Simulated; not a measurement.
## Run report: Li, band-structure calculation

The run: band-structure calculation of Li (R-3m, 3 atoms in the cell). Method and program: DFT, LDA, PAW with the program's default frozen-core files, scalar-relativistic, no spin polarisation.

The structure derives from an entry of the Crystallography Open Database. It belongs to a series of runs on one base structure; here: PAW files in place of LAPW. Figures and captions count atoms from 1; the log counts them from 0 in places.

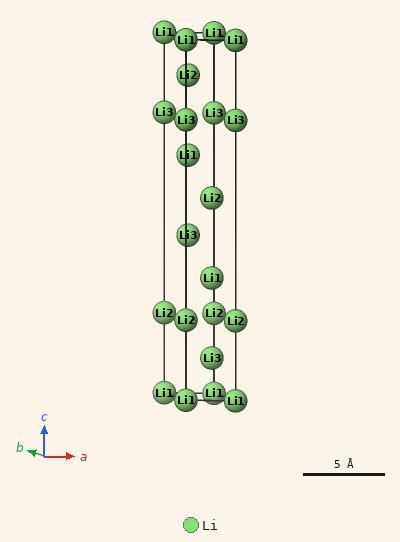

Fig. 1: The structure (spheres-only view of the cell 3 times as large as that of the calculation, set on its symmetry axes, seen at an oblique angle; atoms are numbered from 1 in the order of the input). An atom can appear more than once, as a periodic image.

### Input file
```yaml
crystal:
  lattice:
    - [1.5504989657, 0.8951809952, 7.5883]
    - [-1.5504989657, 0.8951809952, 7.5883]
    - [0.0, -1.7903619905, 7.5883]
  atoms:
    - { symbol: Li, position: [0.0, 0.0, 0.0] }
    - { symbol: Li, position: [0.222, 0.222, 0.222] }
    - { symbol: Li, position: [0.778, 0.778, 0.778] }
kpoints:
  mp_grid: { grid: [12, 12, 12] }
  band_path:
    path:
      - [0.0, 0.0, 0.0]
      - [0.5, 0.5, 0.5]
      - [0.824055609, 0.175944391, 0.5]
      - [0.5, -0.175944391, 0.175944391]
      - [0.5, 0.0, 0.0]
      - [0.0, 0.0, 0.0]
      - [0.3379721955, -0.3379721955, 0.0]
      - [0.6620278045, 0.0, 0.3379721955]
      - [0.5, 0.0, 0.5]
    npoints: 14
scf:
  occupations: { method: fermi_dirac, width: 0.08 }
hamiltonian:
  xc: lda
  pseudopotentials: { kind: paw }
output:
  forces: true
  stress: true
  eigenvalues: true
  efg: { contact_densities: true }
  populations: true
  bader: true
  dos: { projected: true, de: 0.2, e_range: [-14, 8] }
  write_density: true
  write_potential: true
  elf: true
  volumetric_format: npy
```

Machine: 1 thread of Arm Neoverse V2, 112 GiB of memory available, shared host.

Command:
```bash
dft run input.yaml --threads 1 --pin off --max-ram 4096MiB --backend cpu --events-out ev --progress --plain --runs-dir out
```

### The program's output
```
basis.fft_grid_basis auto: the FFT boxes are laid along the combinations [[1, -1, 0], [0, 1, 0], [0, -1, 1]] of the cell's own vectors, 3.101, 7.797 and 3.101 Å long. The dense box has 24×54×24 points. Along the cell's own vectors, as sized, it would have 54×54×54, 5.06 times as many. Of the 12 symmetry operations that the crystal satisfies within crystal.symmetry.tolerance (time reversal apart; of a slab, those that keep its plane) the dense box along the cell's own vectors carries 12, and the one as laid loses 8 of those. basis.fft_grid_basis: typed keeps the cell's own vectors: state it where this run's energies or levels are differenced outside the engine with another run's, or held beside a run that keeps those vectors. Those combinations have planes normal to reciprocal vector 3, as the cell's own vectors have. Each planar average written beside output.write_density, output.write_potential has a row for each plane of the box: 24. The volumetric files lie along those combinations, not along the cell's own vectors: a cube or XSF file states them, and fields.json those of NumPy files.
Engine: dft, aarch64-unknown-linux-gnu
Pseudopotentials: kind: paw
Pseudopotential: Li, paw, valence charge 3, recommended cutoff 420 eV (normal), Li.paw
Functional definition: SPW92
  exchange = slater_x
  correlation = pw_c
Crystal: 3 atoms, lattice volume = 63.194 Å³
Basis set: ecut = 420 eV, 1231 PW (Γ), FFT grids on a1−a2, a2, −a2+a3
Bands: 9, of which v1, the nominal top of the filled ones, is band 5 counted from 1 (4 counted from 0)
Symmetry: 12 space group operations
Space group: R-3m (ITA 166), of the structure as read, at distance tolerance 4.0e-5 Å
k-points: 189 of 1728
Non-local potential: Li, projectors of the file, l = 0: 3, l = 1: 2, l = 2: 1
PAW form: soft (Blöchl's): semilocal exchange-correlation on the pseudo side does not see the compensation charge
PAW one-centre angular grid: Li, 110 points (default); XC on 64 Gauss nodes
Initial density: superposition of atomic densities (neutral atoms: chi_scale 0, normalization atom), corrected by the library's trained network
Initial wavefunctions: pseudopotential atomic-orbital guess
Functional: x = slater, c = lda
SCF iter   1: F=—  HF=-604.929156 eV  |F-HF|=—  |Δ(HF+E_count)|=         —  Δρ=4.33e-3  dr2=3.22e-3  ethr=1.77e-3  ⟨swp⟩=4.0  Hψ=9612  notcnv=0
preconditioner: auto → none  [metal: Δε(μ)=0.006 eV  Ē_g=5.191 eV  σ=0.080 eV  W_gap=0.02  n_scr=4 (ndim 8)  ℏωp=8.1 eV  f_vac=0.000  D(μ)=1.43/eV (n_scr^D=4)  sad-step TF]
SCF iter   2: F=—  HF=-604.918062 eV  |F-HF|=—  |Δ(HF+E_count)|=   1.11e-2  Δρ=1.92e-3  dr2=6.71e-4  ethr=3.58e-5  ⟨swp⟩=2.2  Hψ=4345  notcnv=0
SCF iter   3: F=—  HF=-604.916094 eV  |F-HF|=—  |Δ(HF+E_count)|=   1.97e-3  Δρ=1.39e-4  dr2=1.31e-5  ethr=7.45e-6  ⟨swp⟩=2.0  Hψ=2580  notcnv=0
SCF iter   4: F=—  HF=-604.916117 eV  |F-HF|=—  |Δ(HF+E_count)|=   2.36e-5  Δρ=1.24e-4  dr2=1.21e-4  ethr=1.46e-7  ⟨swp⟩=1.9  Hψ=2029  notcnv=0
iter 5 did not close the SCF: its close was put off for the readings that it lacked (scf_convergence_deferred on its scf_iter line)
SCF iter   5: F=-604.916100 eV  HF=-604.916100 eV  |F-HF|=5.69e-8  |Δ(HF+E_count)|=   1.74e-5  Δρ=4.46e-6  dr2=7.94e-8  ethr=1.46e-7  ⟨swp⟩=1.3  Hψ=1786  notcnv=0
SCF iter   6: F=-604.916100 eV  HF=-604.916100 eV  |F-HF|=6.62e-11  |Δ(HF+E_count)|=   1.01e-9  Δρ=3.70e-7  dr2=1.36e-10  ethr=8.82e-10  ⟨swp⟩=4.3  Hψ=7093  notcnv=0
SCF 1 converged in 6 iterations: F = -604.916100 eV  dr2 = 1.36e-10
  greatest PAW one-centre occupation: 1.000 electrons in one spin orbital (limit 2), on the Li atom at site 2 (counted from 0), in its partial waves of l = 0
NSCF: frozen V_eff on 113 k-points
SCF converged after 6 iterations
Free energy (F): -604.916100 eV
Harris-Foulkes:  -604.916100 eV  (|F-HF|=6.62e-11)
Internal energy: -604.886001 eV  (E = F + TS)
E sigma→0 (E₀):  -604.901050 eV
Entropy (-TS):   -0.030099 eV (-10.033 meV/atom)
Fermi energy:    0.768089 eV
--- Per-component energies (eV) ---
  E_band       = -270.879374
  E_kinetic    = 63.085830
  E_local      = -398.853573  (includes V_loc(G=0)·N_el)
  E_nonlocal   = -99.323289
  E_hartree    = 118.165163
  E_xc         = -29.289207
  E_vxc        = -38.165430  (∫ρ·V_xc dr)
  E_paw        = -55.377289  (= ΣΔE_a)
  E_vpaw       = -33.953120  (= ΣTr[D̂ρ^β])
  E_aug_tail   = 0.000032  (compensation charges beyond the density's cutoff)
  E_ewald      = -203.293668
  E_smearing   = -0.030099  (= −TS)
  E_closure    = -0.000000  (closes the sum)
  Σ components = -604.916100   (vs F -604.916100, Δ=0.00e0)
--- Forces (eV/Å), atoms counted from 1 ---
  atom   1  Li    -0.00000000     0.00000000    -0.00000000
  atom   2  Li     0.00000000    -0.00000000     0.00829823
  atom   3  Li    -0.00000000     0.00000000    -0.00829823
  max |Σ_I F_I| component: 1.73e-18 eV/Å
--- Stress (GPa, compression-positive) ---
       -1.260454      -0.000000      -0.000000
       -0.000000      -1.260454       0.000000
       -0.000000       0.000000      -1.433376
  P = ⅓ Tr σ = -1.3181 GPa (-13.181 kbar)
--- PAW observables at the nuclei: V_zz in 10²¹ V/m², potentials from the cell's mean, atoms counted from 1 ---
  atom   1  Li V_zz =    +0.003026   η = 0.0000   by run symmetry: allowed
            electrostatic potential = -159.857612 V   contact ρ = 91.640180 e/Å³
  atom   2  Li V_zz =    +0.004436   η = 0.0000   by run symmetry: allowed
            electrostatic potential = -159.868911 V   contact ρ = 91.642535 e/Å³
  atom   3  Li V_zz =    +0.004436   η = 0.0000   by run symmetry: allowed
            electrostatic potential = -159.868911 V   contact ρ = 91.642535 e/Å³
--- Band table (eV; the first three rows and the last of 189) ---
  k-point 0: bands = ["-44.8886", "-44.8756", "-44.8707", "-2.6705", "-0.7646", "-0.7639", "6.2936", "6.3205", "13.0464"]
  k-point 1: bands = ["-44.8876", "-44.8749", "-44.8700", "-2.5619", "-0.7511", "-0.5458", "6.1401", "6.5996", "11.8764"]
  k-point 2: bands = ["-44.8849", "-44.8731", "-44.8683", "-2.2357", "-0.5128", "-0.0944", "6.0578", "7.0002", "9.9161"]
  k-point 188: bands = ["-44.8868", "-44.8796", "-44.8684", "-2.1898", "-2.1857", "0.7836", "3.6173", "10.9374", "10.9857"]
--- Löwdin populations: 3 sites ---
  site symbol       q [e]
     0     Li      2.9017
     1     Li      2.9098
     2     Li      2.9098
  spilling = 0.030960 (of n_electrons = 9.000000)
--- Bader charges: 3 sites ---
  site symbol  charge [e]  shift [e] shared [e]
     0     Li      0.7517     0.0013    -0.0011
     1     Li      0.7521     0.0012     0.0006
     2     Li      0.7521     0.0012     0.0006
  maxima off the nuclei: 6, with 2.2559 electrons
  on the straight line to a nucleus their density falls by 1.6e-2 to 2.9e-2 of itself; PAW files or a low cutoff
  can make one that falls by little (a run on other files and one at a higher cutoff tell): if they did, read the shared
  charge, to which what the maxima have on the atom's side is counted
  estimated error of the sums over rays = 6.7e-4 e
```

### File dos.tsv
```
# E-E_F[eV]	g_bin_mean(E)[states/eV]	N(E)
# format = dft-dos/2
# fermi_ev = 0.768089
# fermi_mp_grid = 12 12 12
# fermi_mp_shift = 0 0 0
# tetrahedron_fermi_ev = 0.776971
# g_bin_mean(E): the states in a bin one row spacing wide, centred on E, divided by that spacing. States that the method places at a single energy (under output.dos.method: tetrahedron, those of a tetrahedron whose four corners have one energy) are counted whole in the row whose bin holds that energy (on the edge of two bins, in the lower row). The sum of g_bin_mean over a run of rows, times the row spacing, is the number of states from half a spacing under the first of them to half a spacing over the last (a plain sum, not the trapezoid rule).
-14.000000	0.000000e0	6.000000e0
-13.800000	0.000000e0	6.000000e0
-13.600000	0.000000e0	6.000000e0
-13.400000	0.000000e0	6.000000e0
-13.200000	0.000000e0	6.000000e0
-13.000000	0.000000e0	6.000000e0
-12.800000	0.000000e0	6.000000e0
-12.600000	0.000000e0	6.000000e0
-12.400000	0.000000e0	6.000000e0
-12.200000	0.000000e0	6.000000e0
-12.000000	0.000000e0	6.000000e0
-11.800000	0.000000e0	6.000000e0
-11.600000	0.000000e0	6.000000e0
-11.400000	0.000000e0	6.000000e0
-11.200000	0.000000e0	6.000000e0
-11.000000	0.000000e0	6.000000e0
-10.800000	0.000000e0	6.000000e0
-10.600000	0.000000e0	6.000000e0
-10.400000	0.000000e0	6.000000e0
-10.200000	0.000000e0	6.000000e0
-10.000000	0.000000e0	6.000000e0
-9.800000	0.000000e0	6.000000e0
-9.600000	0.000000e0	6.000000e0
-9.400000	0.000000e0	6.000000e0
-9.200000	0.000000e0	6.000000e0
-9.000000	0.000000e0	6.000000e0
-8.800000	0.000000e0	6.000000e0
-8.600000	0.000000e0	6.000000e0
-8.400000	0.000000e0	6.000000e0
-8.200000	0.000000e0	6.000000e0
-8.000000	0.000000e0	6.000000e0
-7.800000	0.000000e0	6.000000e0
-7.600000	0.000000e0	6.000000e0
-7.400000	0.000000e0	6.000000e0
-7.200000	0.000000e0	6.000000e0
-7.000000	0.000000e0	6.000000e0
-6.800000	0.000000e0	6.000000e0
-6.600000	0.000000e0	6.000000e0
-6.400000	0.000000e0	6.000000e0
-6.200000	0.000000e0	6.000000e0
-6.000000	0.000000e0	6.000000e0
-5.800000	0.000000e0	6.000000e0
-5.600000	0.000000e0	6.000000e0
-5.400000	0.000000e0	6.000000e0
-5.200000	0.000000e0	6.000000e0
-5.000000	0.000000e0	6.000000e0
-4.800000	0.000000e0	6.000000e0
-4.600000	0.000000e0	6.000000e0
-4.400000	0.000000e0	6.000000e0
-4.200000	0.000000e0	6.000000e0
-4.000000	0.000000e0	6.000000e0
-3.800000	0.000000e0	6.000000e0
-3.600000	0.000000e0	6.000000e0
-3.400000	8.496463e-2	6.000726e0
-3.200000	3.032753e-1	6.043122e0
-3.000000	4.369382e-1	6.118714e0
-2.800000	5.185563e-1	6.213338e0
-2.600000	6.079517e-1	6.328052e0
-2.400000	6.718922e-1	6.455779e0
-2.200000	7.417089e-1	6.596908e0
-2.000000	8.012285e-1	6.751961e0
-1.800000	8.539489e-1	6.917363e0
-1.600000	9.198220e-1	7.093746e0
-1.400000	9.557112e-1	7.282151e0
-1.200000	1.023905e0	7.480746e0
-1.000000	1.073151e0	7.690007e0
-0.800000	1.128424e0	7.909707e0
-0.600000	1.209324e0	8.143039e0
-0.400000	1.297457e0	8.393409e0
-0.200000	1.493372e0	8.664523e0
0.000000	1.615434e0	8.985681e0
0.200000	1.473087e0	9.298233e0
0.400000	1.493963e0	9.591249e0
0.600000	1.482679e0	9.891083e0
0.800000	1.386265e0	1.017989e1
1.000000	1.244056e0	1.043541e1
1.200000	1.315523e0	1.069254e1
1.400000	1.434023e0	1.096614e1
1.600000	1.158760e0	1.123324e1
1.800000	1.025674e0	1.145151e1
2.000000	1.018321e0	1.164553e1
2.200000	7.567312e-1	1.185713e1
2.400000	3.380832e-1	1.194286e1
2.600000	2.018301e-1	1.199496e1
2.800000	1.676636e-1	1.202974e1
3.000000	5.812198e-1	1.208788e1
3.200000	1.526944e0	1.229496e1
3.400000	2.415642e0	1.269126e1
3.600000	2.101034e0	1.318769e1
3.800000	1.691215e0	1.353606e1
4.000000	1.478181e0	1.386304e1
4.200000	1.342706e0	1.414720e1
4.400000	1.308837e0	1.439557e1
4.600000	1.469658e0	1.468098e1
4.800000	1.548651e0	1.498376e1
5.000000	1.264716e0	1.527313e1
5.200000	1.118168e0	1.550529e1
5.400000	1.103558e0	1.572720e1
5.600000	1.001003e0	1.594452e1
5.800000	8.816452e-1	1.612406e1
6.000000	9.143978e-1	1.630427e1
6.200000	8.406129e-1	1.648421e1
6.400000	7.427356e-1	1.664026e1
6.600000	6.746878e-1	1.678283e1
6.800000	5.978130e-1	1.690901e1
7.000000	5.456601e-1	1.702336e1
7.200000	4.962678e-1	1.712741e1
7.400000	4.408744e-1	1.722119e1
7.600000	3.978358e-1	1.730467e1
7.800000	3.591611e-1	1.738067e1
8.000000	3.203653e-1	1.744820e1
```

### File populations.tsv
```
# site	symbol	l	j	q
# orbitals = lowdin
# n_electrons = 9.000000
# spilling = 0.030960
0	Li	0_1S	-	1.980460
0	Li	0_2S	-	0.921225
1	Li	0_1S	-	1.980472
1	Li	0_2S	-	0.929366
2	Li	0_1S	-	1.980472
2	Li	0_2S	-	0.929366
```

### File rho_z.tsv
```
# z_ang	rho[e/angstrom^3]
# format = dft-planar-average/11
# lattice	1.550498966	0.895180995	7.588300000
# lattice	-1.550498966	0.895180995	7.588300000
# lattice	0.000000000	-1.790361990	7.588300000
# sites	3
# site	3	0.000000000	0.000000000	0.000000000
# site	3	0.000000000	-0.000000000	5.053807800
# site	3	0.000000000	-0.000000000	17.711092200
0.000000	1.997467e-1
0.324860	1.926864e-1
0.649721	1.802630e-1
0.974581	1.776530e-1
1.299441	1.876508e-1
1.624301	1.964017e-1
1.949162	1.867752e-1
2.274022	1.549516e-1
2.598882	1.135711e-1
2.923742	7.936153e-2
3.248603	6.022075e-2
3.573463	5.345286e-2
3.898323	5.230579e-2
4.223183	5.345286e-2
4.548044	6.022075e-2
4.872904	7.936153e-2
5.197764	1.135711e-1
5.522624	1.549516e-1
5.847485	1.867752e-1
6.172345	1.964017e-1
6.497205	1.876508e-1
6.822065	1.776530e-1
7.146926	1.802630e-1
7.471786	1.926864e-1
```

### File v_z.tsv
```
# z_ang	v_es[eV]	v_tot[eV]
# format = dft-planar-average/11
# xc	lda
# density_cutoff_ev	1680
# datasets	Li=:simpson_from_first_knot:soft
# lattice	1.550498966	0.895180995	7.588300000
# lattice	-1.550498966	0.895180995	7.588300000
# lattice	0.000000000	-1.790361990	7.588300000
# sites	3
# site	3	0.000000000	0.000000000	0.000000000
# site	3	0.000000000	-0.000000000	5.053807800
# site	3	0.000000000	-0.000000000	17.711092200
0.000000	-1.071484e0	-8.011886e0
0.324860	-1.052090e0	-7.995080e0
0.649721	-9.975416e-1	-7.943935e0
0.974581	-8.734266e-1	-7.814498e0
1.299441	-6.429065e-1	-7.562010e0
1.624301	-3.101984e-1	-7.188382e0
1.949162	9.803472e-2	-6.722703e0
2.274022	5.209531e-1	-6.229526e0
2.598882	9.314055e-1	-5.739842e0
2.923742	1.336996e0	-5.252472e0
3.248603	1.699322e0	-4.816586e0
3.573463	1.976842e0	-4.487049e0
3.898323	2.093076e0	-4.351910e0
4.223183	1.976842e0	-4.487049e0
4.548044	1.699322e0	-4.816586e0
4.872904	1.336996e0	-5.252472e0
5.197764	9.314055e-1	-5.739842e0
5.522624	5.209531e-1	-6.229526e0
5.847485	9.803472e-2	-6.722703e0
6.172345	-3.101984e-1	-7.188382e0
6.497205	-6.429065e-1	-7.562010e0
6.822065	-8.734266e-1	-7.814498e0
7.146926	-9.975416e-1	-7.943935e0
7.471786	-1.052090e0	-7.995080e0
```

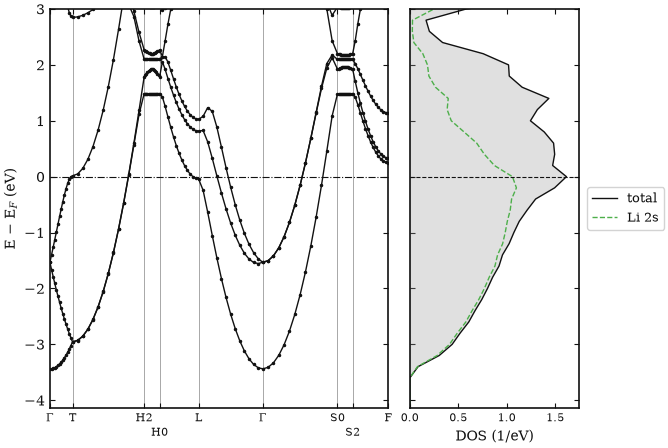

Fig. 2: Band structure along Γ–T–H2–H0–L–Γ–S0–S2–F and density of states (projected on Löwdin-orthogonalised atomic shells), with energies from the Fermi level. Bands cross the Fermi level: a metal at this level of theory.

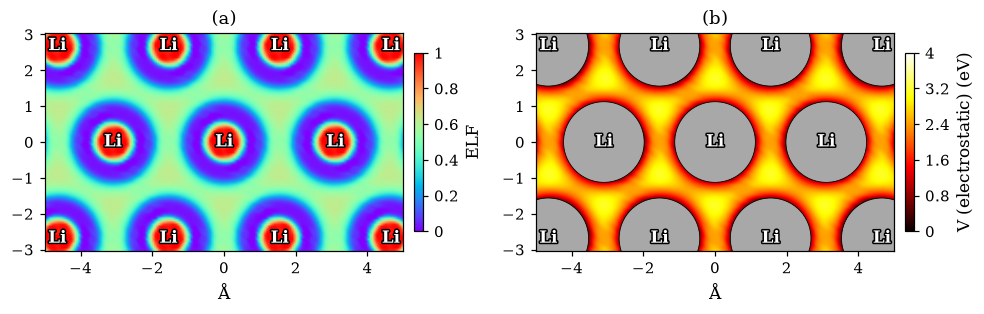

Fig. 3: (a) ELF; (b) electrostatic potential (local pseudopotential plus Hartree) felt by an electron on the (001) plane of the conventional cell. Grey discs, where drawn, cover atomic cores. Li–Li (3.10 Å): the ELF is about 0.55 at the midpoint, which marks metallic bonding. The ELF has a maximum of about 0.60 in the space between the atoms. The strong features right at Li lie inside the PAW spheres (semicore, d or f shells) and say nothing about bonding. Outside the cores the potential energy rises away from the atoms and is highest about 1.8 Å from the nearest atoms; outside the discs it spans about 3 eV, and its zero is arbitrary. The plotted fields are those of the smooth pseudo-waves, so they aren't physical inside the PAW spheres.

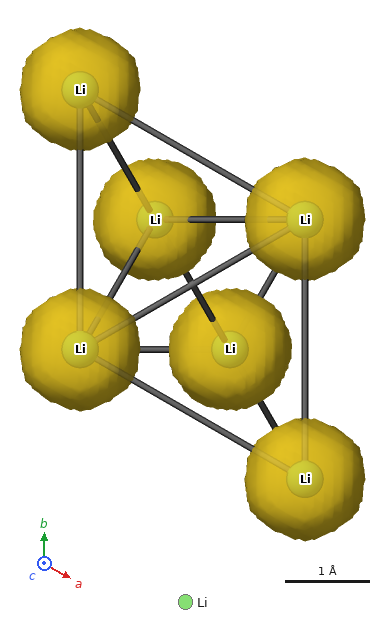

Fig. 4: Isosurface of the valence charge density (pseudo) at 0.1 e/Å³ (yellow), seen along the c axis. Sticks mark near contacts. The outline is the cell set on symmetry axes. At this value the density breaks into separate islands; it holds about 65 % of the electrons treated as valence (semicore included). It is pinched off along the Li–Li (3.09 Å) contacts. On the grid the lowest density along these lines, outside the cores, is 0.05 e/Å³ (Li–Li, 3.09 Å).

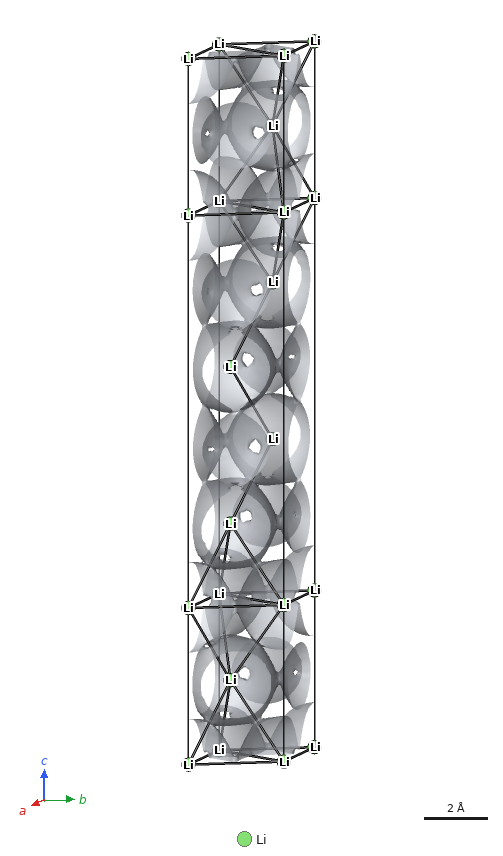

Fig. 5: Isosurface of the electron localisation function at 0.55 (grey), seen slightly off an axis. Core shells and regions of very low density are left out. Sticks mark near contacts. The outline is the cell set on symmetry axes. Profiles from the grid: Li–Li (3.09 Å): the ELF is about 0.55 at the midpoint, which marks metallic bonding.

### Results in brief

```json
{"quantity": "outcome", "value": "converged"}
{"quantity": "space group (tolerance 0.01 Å)", "value": "R-3m (166)"}
{"quantity": "electrons treated", "value": "9"}
{"quantity": "free energy", "value": "−604.9161 eV"}
{"quantity": "Fermi energy", "value": "0.768 eV"}
{"quantity": "pressure", "value": "−1.32 GPa"}
{"quantity": "field gradient V_zz (10²¹ V/m²)", "value": "Li 0.0030, Li 0.0044, Li 0.0044"}
{"quantity": "electronic character", "value": "metal"}
{"quantity": "largest force (length of the vector)", "value": "0.008 eV/Å"}
{"quantity": "wall time", "value": "68 s"}
{"quantity": "peak memory", "value": "0.37 GiB"}
```
